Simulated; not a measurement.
Consider LuVO4.

```cif
data_structure
_symmetry_space_group_name_H-M 'P 1'
_symmetry_Int_Tables_number 1
_cell_length_a 7.0863
_cell_length_b 7.0863
_cell_length_c 6.2179
_cell_angle_alpha 90.000
_cell_angle_beta 90.000
_cell_angle_gamma 90.000
_cell_volume 312.23
loop_
_atom_site_label
_atom_site_type_symbol
_atom_site_fract_x
_atom_site_fract_y
_atom_site_fract_z
_atom_site_occupancy
Lu1 Lu 0.00000 0.50000 0.25000 1
Lu2 Lu 0.50000 0.00000 0.75000 1
Lu3 Lu 0.00000 0.00000 0.00000 1
Lu4 Lu 0.50000 0.50000 0.50000 1
V1 V 0.00000 0.00000 0.50000 1
V2 V 0.50000 0.50000 0.00000 1
V3 V 0.50000 0.00000 0.25000 1
V4 V 0.00000 0.50000 0.75000 1
O1 O 0.00000 0.18601 0.32407 1
O2 O 0.50000 0.68601 0.82407 1
O3 O 0.31399 0.00000 0.07407 1
O4 O 0.81399 0.50000 0.57407 1
O5 O 0.00000 0.81399 0.32407 1
O6 O 0.50000 0.31399 0.82407 1
O7 O 0.68601 0.00000 0.07407 1
O8 O 0.18601 0.50000 0.57407 1
O9 O 0.00000 0.31399 0.92593 1
O10 O 0.50000 0.81399 0.42593 1
O11 O 0.31399 0.50000 0.17593 1
O12 O 0.81399 0.00000 0.67593 1
O13 O 0.50000 0.18601 0.42593 1
O14 O 0.00000 0.68601 0.92593 1
O15 O 0.18601 0.00000 0.67593 1
O16 O 0.68601 0.50000 0.17593 1
```

Space group I4₁/amd; changed on purpose from its base cell (volume × 1.03, shape and atoms relaxed); computed pressure about −4 GPa in this cell; computed without spin polarisation.

The calculation used an electronic-structure code, DFT PBEsol, scalar-relativistic, plane waves, PAW.

Question: What can the converged valence pseudo-density and electron localisation function tell about the bonding?

Answer: V–O (1.71 Å): the density is about 1.4 e/Å³ at the midpoint; the ELF peaks at about 0.80 in the valence shell of O, 0.5 Å from its nucleus, and is about 0.30 at the midpoint; no localised pair shows between them.
Lu–O (2.27 Å): ρ at the midpoint is about 0.42 e/Å³; the ELF peaks at about 0.85 in the valence shell of O, 0.6 Å from its nucleus, and drops to about 0.10 between the two atoms (no localised pair shows between them).
Lu–O (2.41 Å): ρ at the midpoint is about 0.31 e/Å³; the ELF peaks at about 0.85 in the valence shell of O, 0.6 Å from its nucleus, and drops to about 0.10 between the two atoms (no shared electron pair shows on this line).

Question: Metal or insulator at this level of theory?

Answer: It is gapped, with a Kohn–Sham gap of 2.9 eV at the computed k-points (the band edges may lie off the mesh, which would make the gap smaller).

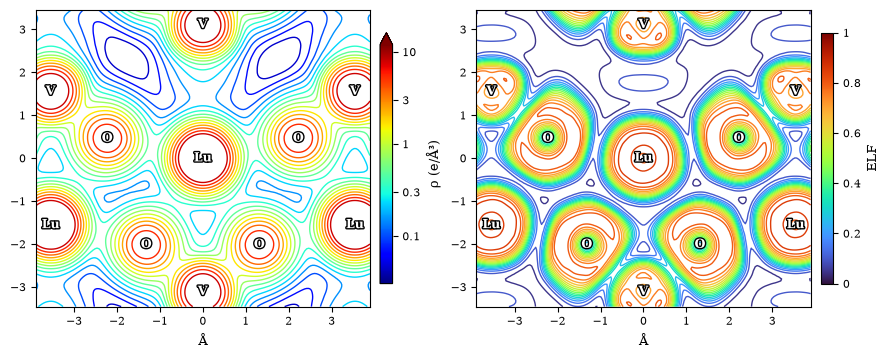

Computed valence pseudo-density and electron localisation function on the (100) plane of the conventional cell, in this order. 

Core electrons are frozen (PAW), and the valence fields are smoothed inside the atomic spheres.

Time and hardware: the PBEsol fixed-volume relaxation behind this (12 atoms in its input) took 74 s on 4 threads of Intel Xeon at 2.5 GHz (Skylake/Cascade Lake), with a peak memory of 0.81 GiB. The command was `dft run input.yaml --threads 4 --pin off --max-ram 10240MiB --backend cpu --events-out ev --progress --plain --runs-dir out`. The host was shared, and the program was a development build.
